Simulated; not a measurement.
# Density-of-states calculation of MgSnB$_{2}$O$_{6}$

- system: MgSnB$_{2}$O$_{6}$ (R-3, 10 atoms in the cell)
- method: DFT with PBE, PAW plane waves, no spin polarisation

The structure derives from an entry of the Crystallography Open Database. Figures and captions count atoms from 1; the log counts them from 0 in places.

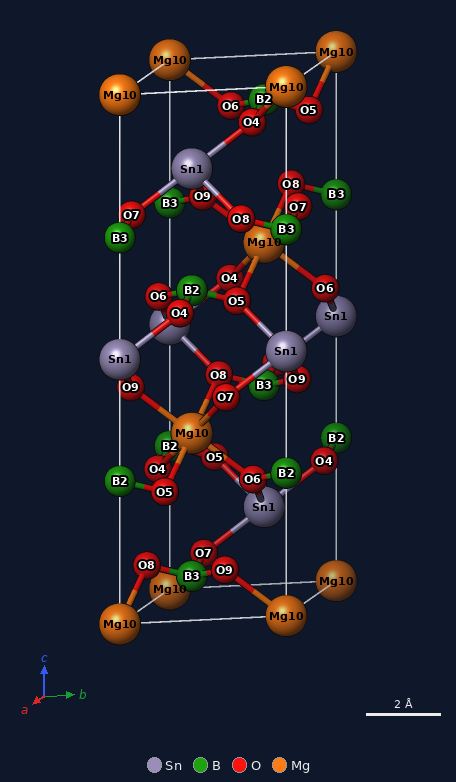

Fig. 1: The input geometry (ball-and-stick view of the cell 3 times as large as that of the calculation, set on its symmetry axes, seen slightly off an axis; atoms are numbered from 1 in the order of the input).

## Input file
```yaml
crystal:
  lattice:
    - [2.337394, 4.048484, 0.0]
    - [-2.337394, 4.048484, 0.0]
    - [-2.337394, 1.349491, 4.942613]
  atoms:
    - { symbol: Sn, position: [0.5, 0.0, 0.5] }
    - { symbol: B, position: [0.27, 0.46, 0.81] }
    - { symbol: B, position: [0.73, 0.54, 0.19] }
    - { symbol: O, position: [0.524, 0.243, 0.735] }
    - { symbol: O, position: [0.233, 0.789, 0.735] }
    - { symbol: O, position: [0.978, 0.498, 0.735] }
    - { symbol: O, position: [0.476, 0.757, 0.265] }
    - { symbol: O, position: [0.767, 0.211, 0.265] }
    - { symbol: O, position: [0.022, 0.502, 0.265] }
    - { symbol: Mg, position: [0.0, 0.0, 0.0] }
  symmetry: { tolerance: 0.0003 }
kpoints:
  mp_grid: { grid: [6, 6, 6], shift: [0, 0, 0] }
magnetization:
  spin_polarized: false
scf:
  occupations: { method: fermi_dirac }
  lower_state_search: "off"
  max_iter: 200
hamiltonian:
  pseudopotentials: { kind: paw }
  xc: pbe
basis:
  ecutwfc: 420
  fft_grid_basis: typed
output:
  forces: true
  stress: true
  eigenvalues: true
  bader: true
  populations: true
  elf: true
  write_potential: true
  volumetric_format: npy
  dos:
    e_range: [-12, 8]
    de: 0.05
    projected: { site_lists: { B: [B], Mg: [Mg], O: [O], Sn: [Sn] } }
checkpoint:
  read: saved_state
```

Machine: 1 thread of Arm Neoverse V1, 24 GiB of memory available, shared host.

Run as:
```bash
dft run input.yaml --threads 1 --pin off --max-ram 2560MiB --backend cpu --events-out ev --progress --plain --runs-dir out
```

## Output
```
Warning: crystal.lattice misses the space group found at crystal.symmetry.tolerance 3.0e-4 in a digit that the deck types, which is why this is a warning: making the lattice exact moves one of its numbers by a whole unit of that number's last typed decimal, or more. The operation that it misses by the most changes a squared length by the fraction 1.38e-6. The run uses the lattice that is a stretch of the typed one, with no rotation, onto the one that keeps every operation to a double's rounding (on a very oblique basis the stretch itself rounds by more); the deck's lattice vector that moved farthest moved by 2.12e-6 Å. To run the lattice as typed, set crystal.symmetry.tolerance under 1.37e-6, the least fraction by which an operation that the lattice misses changes a squared length (the same key also sets how far an atom may lie from its image, so lowering it can lose operations that the atoms keep only within it), or set crystal.symmetry.detect: false (a key that needs symmetry detection or time reversal refuses this as the deck is read). crystal.lattice made exact, in Å and degrees: [[2.3373936636049706, 4.048484582653088, 1.5016798338884793e-6], [-2.3373936636049706, 4.048484582653088, 1.5016798338285797e-6], [-2.3373936636049706, 1.3494930275508972, 4.942613500560965]]. Pasted over the deck's crystal.lattice, beside positions in fractional coordinates, it runs the same cell (given as lengths and angles, that cell in the form's own orientation, a rigid turn of the misfit's size from the one run here, for which a checkpoint.post_process_only pass over this run's state can be refused: where this run relaxes nothing, give such a pass this deck's own crystal.lattice, as typed; behind a relaxation, as crystal.lattice, the state's own cell, identity.cell in its checkpoint.json), and a matrix so pasted ends this notice, except on a very skew basis of the lattice, where the rounding of the pasted numbers themselves can read as a misfit: the cell is then moved again, and that move is told again. The lattice as run is in this notice's lattice.as_run_ang field (Run.prep()["deck_notices"] in Python, the deck_notice line of an events file, deck_notices of dft run --dry-run=json, or deck_notices in record.json in the deck's checkpoint.write directory).
Warning: checkpoint.read: basis.xc_grid differs: saved 1, current 2 (points along each axis for each point of the dense box; where the key is left out runs that use forces, runs that use the stress, dielectric runs by a finite field, finite-displacement phonons, runs of phonons.displacement_patterns under a GGA or a meta-GGA, phonons by method: dfpt, dielectric runs by the response, runs on support functions, runs on PAW files under a meta-GGA or a hybrid on one, runs at kind: all_electron or under a hybrid on a GGA, runs under a text's formulas of a gradient, and runs on PAW files that evaluate rPW86 or Becke's exchange or LYP's correlation can take a finer level, which can go by the root key accuracy; a number is taken as typed: the saved number, typed, holds this deck to the state's level, where the deck is accepted there); the SCF iterates at this deck's level from the saved density; a trajectory continued from that state goes on on another energy surface; basis.xc_grid: 1, typed and accepted, keeps it on the saved one
Engine: dft, aarch64-unknown-linux-gnu
Pseudopotentials: kind: paw
Pseudopotential: Sn, paw, valence charge 14, recommended cutoff 420 eV (normal), Sn.paw
Pseudopotential: B, paw, valence charge 3, recommended cutoff 420 eV (normal), B.paw
Pseudopotential: O, paw, valence charge 6, recommended cutoff 420 eV (normal), O.paw
Pseudopotential: Mg, paw, valence charge 10, recommended cutoff 420 eV (normal), Mg.paw
Functional definition: PBE
  parameter kappa = 0.804
  parameter beta = 0.06672455060314922
  exchange = pbe_x(kappa = kappa, mu = beta*pi^2/3)
  correlation = pbe_c(beta = beta)
Crystal: 10 atoms, lattice volume = 93.543 Å³
Basis set: ecut = 420 eV, 1835 PW (Γ), exchange–correlation on 64×64×80 points (8 copies of the dense FFT grid, shifted against one another)
Bands: 43, of which v1, the nominal top of the filled ones, is band 33 counted from 1 (32 counted from 0)
Symmetry: 6 space group operations
Space group: R-3 (ITA 148), of the structure as read, at distance tolerance 1.4e-3 Å
k-points: 40 of 216
Non-local potential: Sn, projectors of the file, l = 0: 2, l = 1: 2, l = 2: 2, l = 3: 2
Non-local potential: B, projectors of the file, l = 0: 2, l = 1: 2, l = 2: 1
Non-local potential: O, projectors of the file, l = 0: 2, l = 1: 2, l = 2: 1
Non-local potential: Mg, projectors of the file, l = 0: 3, l = 1: 2, l = 2: 1
PAW form: soft (Blöchl's): semilocal exchange-correlation on the pseudo side does not see the compensation charge
PAW one-centre angular grid: Sn, 590 points (default); XC on 64 Gauss nodes
PAW one-centre angular grid: B, 110 points (default); XC on 64 Gauss nodes
PAW one-centre angular grid: O, 110 points (default); XC on 64 Gauss nodes
PAW one-centre angular grid: Mg, 110 points (default); XC on 64 Gauss nodes
Initial density: read from a saved state, or passed on in memory by an earlier SCF of this step, an earlier step, the calling program or the single point that the run made first
Initial wavefunctions: pseudopotential atomic-orbital guess
Functional: x = pbe(κ = 0.804, μ = 0.2195149727645171), c = pbe(β = 0.06672455060314922)
iter 1 solved again at ethr=3.45e-7 eV; its pass at ethr=3.10e-3 eV (dr2=2.28e-4 eV) is discarded
SCF iter   1: F=—  HF=-11669.044392 eV  |F-HF|=—  |Δ(HF+E_count)|=         —  Δρ=8.12e-4  dr2=1.56e-4  ethr=3.45e-7  ⟨swp⟩=3.2  Hψ=12114  notcnv=0
preconditioner: auto → Resta (q_TF=auto, 2.574 Å⁻¹)  ε∞=3.5  [insulator: Δε(μ)=3.040 eV  Ē_g=18.368 eV  σ=0.100 eV  W_gap=1.00  n_scr=22 (ndim 8)  ℏωp=29.2 eV  f_vac=0.004  D(μ)=0.00/eV (n_scr^D=0)  ε∞_Penn≈3.5]
SCF iter   2: F=—  HF=-11669.045358 eV  |F-HF|=—  |Δ(HF+E_count)|=   9.65e-4  Δρ=4.02e-4  dr2=3.06e-5  ethr=2.36e-7  ⟨swp⟩=2.0  Hψ=2406  notcnv=0
SCF iter   3: F=—  HF=-11669.045672 eV  |F-HF|=—  |Δ(HF+E_count)|=   3.15e-4  Δρ=1.22e-4  dr2=5.73e-6  ethr=4.63e-8  ⟨swp⟩=2.1  Hψ=2486  notcnv=0
SCF iter   4: F=—  HF=-11669.045698 eV  |F-HF|=—  |Δ(HF+E_count)|=   2.56e-5  Δρ=2.48e-5  dr2=1.99e-7  ethr=8.69e-9  ⟨swp⟩=2.0  Hψ=2668  notcnv=0
SCF iter   5: F=-11669.045699 eV  HF=-11669.045699 eV  |F-HF|=9.30e-8  |Δ(HF+E_count)|=   9.76e-7  Δρ=6.77e-6  dr2=1.07e-8  ethr=1.52e-10  ⟨swp⟩=10.6  Hψ=12249  notcnv=0
SCF 1 converged in 5 iterations: F = -11669.045699 eV  dr2 = 1.07e-8
  greatest PAW one-centre occupation: 1.000 electrons in one spin orbital (limit 2), on the Mg atom at site 9 (counted from 0), in its partial waves of l = 0
```

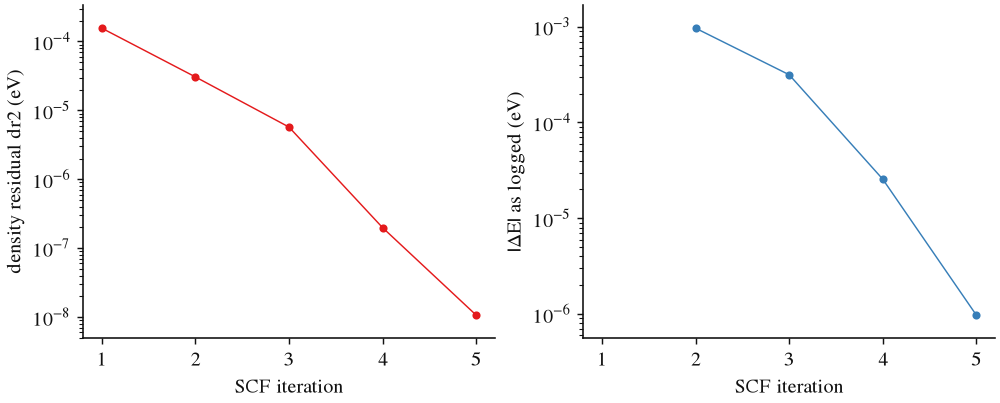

Fig. 2: Convergence of the self-consistent field: density residual dr2 and size of the energy change against the SCF iteration. The residual falls at every step.

```
SCF converged after 5 iterations
Free energy (F): -11669.045699 eV
Harris-Foulkes:  -11669.045699 eV  (|F-HF|=9.30e-8)
Internal energy: -11669.045699 eV  (E = F + TS)
E sigma→0 (E₀):  -11669.045699 eV
Entropy (-TS):   -0.000000 eV (-0.000 meV/atom)
Fermi energy:    9.326165 eV
--- Per-component energies (eV) ---
  E_band       = -419.944107
  E_kinetic    = 1438.502181
  E_local      = -4266.856957  (includes V_loc(G=0)·N_el)
  E_nonlocal   = 381.645929
  E_hartree    = 1714.703114
  E_xc         = -918.438617
  E_vxc        = -775.635872  (∫ρ·V_xc dr)
  E_paw        = -5551.522351  (= ΣΔE_a)
  E_vpaw       = -627.020597  (= ΣTr[D̂ρ^β])
  E_aug_tail   = 0.015170  (compensation charges beyond the density's cutoff)
  E_ewald      = -4467.094168
  E_smearing   = -0.000000  (= −TS)
  E_closure    = 0.000000  (closes the sum)
  Σ components = -11669.045699   (vs F -11669.045699, Δ=0.00e0)
--- Forces (eV/Å), atoms counted from 1 ---
  atom   1  Sn     0.00000000    -0.00000000     0.00000000
  atom   2  B      0.00000000     0.00000151    -4.07069452
  atom   3  B     -0.00000000    -0.00000151     4.07069452
  atom   4  O      4.60458254    -0.07813742     1.64370998
  atom   5  O     -2.23462281     4.02675325     1.64371150
  atom   6  O     -2.36995973    -3.94861766     1.64370855
  atom   7  O     -4.60458254     0.07813742    -1.64370998
  atom   8  O      2.23462281    -4.02675325    -1.64371150
  atom   9  O      2.36995973     3.94861766    -1.64370855
  atom  10  Mg     0.00000000     0.00000000     0.00000000
  max |Σ_I F_I| component: 8.88e-16 eV/Å
--- Stress (GPa, compression-positive) ---
       28.585183       0.000004       0.000000
       -0.000004      28.585183       0.000012
       -0.000000       0.000012      -3.208136
  P = ⅓ Tr σ = 17.9874 GPa (179.874 kbar)
--- Band table (eV; the first three rows and the last of 40) ---
  k-point 0: bands = ["-65.1125", "-31.8944", "-31.8944", "-31.8257", "-13.0459", "-13.0459", "-12.6466", "-12.5643", "-12.5643", "-12.4994", "-11.6010", "-9.6789", "-9.6789", "-9.3537", "-9.3537", "-0.6485", "0.7229", "1.4723", "1.4723", "1.6350", "2.6654", "2.6654", "4.4387", "4.7109", "5.5804", "5.5804", "5.7605", "5.7605", "6.6833", "6.9857", "6.9857", "7.5395", "7.5395", "10.7012", "12.7932", "15.0570", "16.1756", "16.7807", "16.7807", "17.3092", "20.0811", "20.0811", "20.1908"]
  k-point 1: bands = ["-65.1125", "-31.8944", "-31.8944", "-31.8257", "-13.0436", "-13.0436", "-12.6256", "-12.5643", "-12.5643", "-12.4654", "-11.6695", "-9.7079", "-9.7079", "-9.3290", "-9.3290", "-0.7221", "0.7977", "1.5011", "1.5011", "1.7927", "2.6934", "2.6934", "4.3021", "4.8495", "5.4924", "5.4924", "5.7910", "5.7910", "6.4682", "6.9931", "6.9931", "7.4822", "7.4822", "10.7494", "12.9360", "14.6865", "16.3291", "16.8199", "16.8199", "17.4663", "19.9561", "19.9561", "20.3962"]
  k-point 2: bands = ["-65.1125", "-31.8944", "-31.8944", "-31.8257", "-13.0390", "-13.0390", "-12.6023", "-12.5642", "-12.5642", "-12.3376", "-11.8472", "-9.7568", "-9.7568", "-9.2887", "-9.2887", "-0.8375", "0.8675", "1.5667", "1.5667", "2.2766", "2.7363", "2.7363", "3.9170", "5.1627", "5.3995", "5.3995", "5.7799", "5.7799", "6.0305", "7.0302", "7.0302", "7.3406", "7.3406", "10.8140", "13.2575", "14.1279", "16.3078", "16.9126", "16.9126", "17.9854", "19.8507", "19.8507", "20.6485"]
  k-point 39: bands = ["-65.1125", "-31.8947", "-31.8947", "-31.8256", "-13.1762", "-13.1694", "-12.5677", "-12.5667", "-12.5583", "-11.5126", "-11.4962", "-10.3271", "-9.8741", "-9.7739", "-9.5416", "-0.0873", "1.4865", "1.5491", "2.1424", "2.3916", "2.4937", "3.0634", "3.4037", "4.3664", "4.6671", "5.1237", "5.6055", "6.0221", "6.2393", "6.7241", "6.9560", "7.5587", "7.6049", "11.9144", "13.0861", "13.2851", "16.4466", "16.9015", "17.4119", "18.0923", "19.2808", "19.5279", "20.4334"]
--- Löwdin populations: 10 sites ---
  site symbol       q [e]
     0     Sn     12.2540
     1      B      2.5034
     2      B      2.5034
     3      O      6.6524
     4      O      6.6524
     5      O      6.6524
     6      O      6.6524
     7      O      6.6524
     8      O      6.6524
     9     Mg      8.3727
  spilling = 0.006847 (of n_electrons = 66.000000)
--- Bader charges: 10 sites ---
  site symbol  charge [e]  shift [e]
     0     Sn      2.5028     0.0124
     1      B      2.3268     0.0005
     2      B      2.3267     0.0005
     3      O     -1.4829     0.0025
     4      O     -1.4829     0.0025
     5      O     -1.4829     0.0025
     6      O     -1.4829     0.0025
     7      O     -1.4829     0.0025
     8      O     -1.4829     0.0025
     9     Mg      1.7414     0.0037
  estimated error of the sums over rays = 5.4e-4 e
```

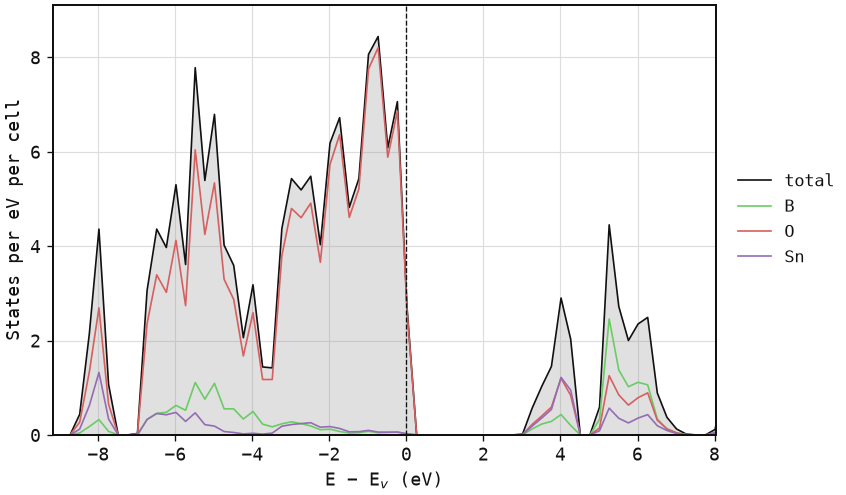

Fig. 3: Density of states (projected on Löwdin-orthogonalised atomic shells), with energies from the valence-band top. There is a gap of 3.04 eV on the k-point mesh.

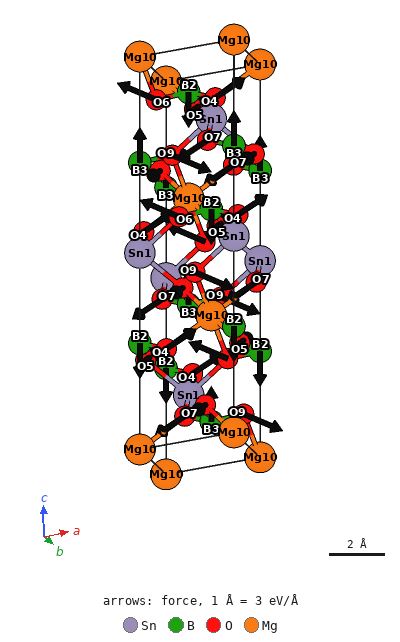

Fig. 4: Forces on the atoms as black arrows (ball-and-stick view of the cell 3 times as large as that of the calculation, set on its symmetry axes, seen at an oblique angle; atoms are numbered from 1 in the order of the input). The largest act on all 6 O atoms (4.89 eV/Å); B2, B3 (4.07 eV/Å). The geometry is not a stationary point of this energy.

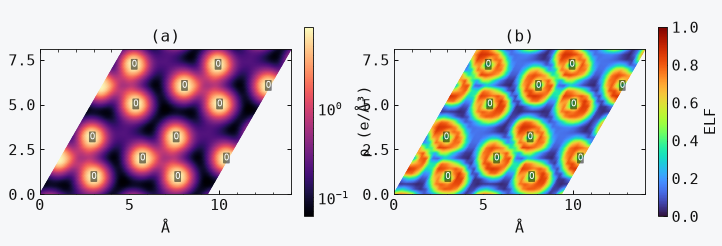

Fig. 5: (a) valence pseudo-density; (b) electron localisation function on the plane of lattice vectors 1 and 2 of the input at fractional height 0.735 along vector 3, 2 × 2 cells, interpolated from points about 0.3 Å apart. The plane passes within 0.2 Å of O sites. The density in this plane falls to 0.065 e/Å³ at its lowest. The fields are smooth PAW fields, not the true ones close to the nuclei.

## Results in brief

| quantity | value |
| --- | --- |
| outcome | converged |
| space group (tolerance 0.01 Å) | R-3 (148) |
| electrons treated | 66 |
| free energy | −11669.0457 eV |
| Fermi energy | 9.326 eV |
| pressure | 17.99 GPa |
| electronic character | gap of 3.04 eV |
| largest force (length of the vector) | 4.890 eV/Å |
| wall time | 97 s |
| peak memory | 0.42 GiB |

## Notes

Warnings of the run: the structure was made exactly symmetric.
